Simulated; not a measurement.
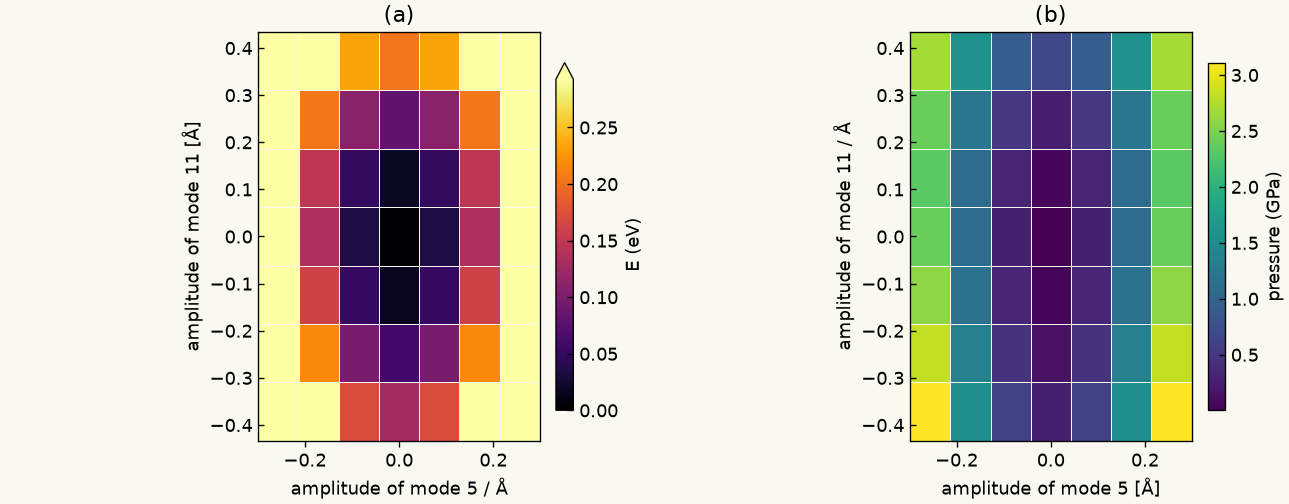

CaAlSiH (P3m1, No. 156; 4 atoms in the cell). 
- The energy is mapped over two normal modes frozen in (zone-centre modes of the 4-atom cell of this scan).
- First axis: amplitude of mode 5 (190 cm⁻¹), largest displacement. Second axis: amplitude of mode 11 (761 cm⁻¹), largest displacement.
- Nothing is relaxed (the cell and all other modes fixed).
- The grid has 7 × 7 points; 28 points were computed and 21 follow by symmetry.
- Points are written as (first, second).
- Energies: eV per cell, counted from the lowest grid point.
- All numbers below come from DFT LDA, scalar-relativistic, plane waves, PAW. Settings: cutoff 520 eV, k-mesh 9×9×8 in the order of the run's cell vectors, gaussian smearing 0.03 eV, no spin polarisation.

Panel (a) is the energy and panel (b) the computed pressure on the same grid.

In the figure: one coloured cell a grid point, one colour for all values above the top of the scale.

> How does the pressure vary over the map, and what is it at the lowest grid point?

It runs from 0.00 GPa at (0.000 Å, 0.000 Å) to 3.11 GPa at (−0.256 Å, −0.372 Å). At the lowest grid point, (0.000 Å, 0.000 Å), it is 0.00 GPa.

The run behind this (4 atoms in its input) took 7.5 min of wall time on one thread of Intel Xeon 6975P-C (Granite Rapids). Launch command: `dft run input.yaml --threads 1 --pin off --max-ram 2048MiB --backend cpu --events-out ev --progress --plain --runs-dir out`. The host was shared, so the time is rough. The program was a development build.
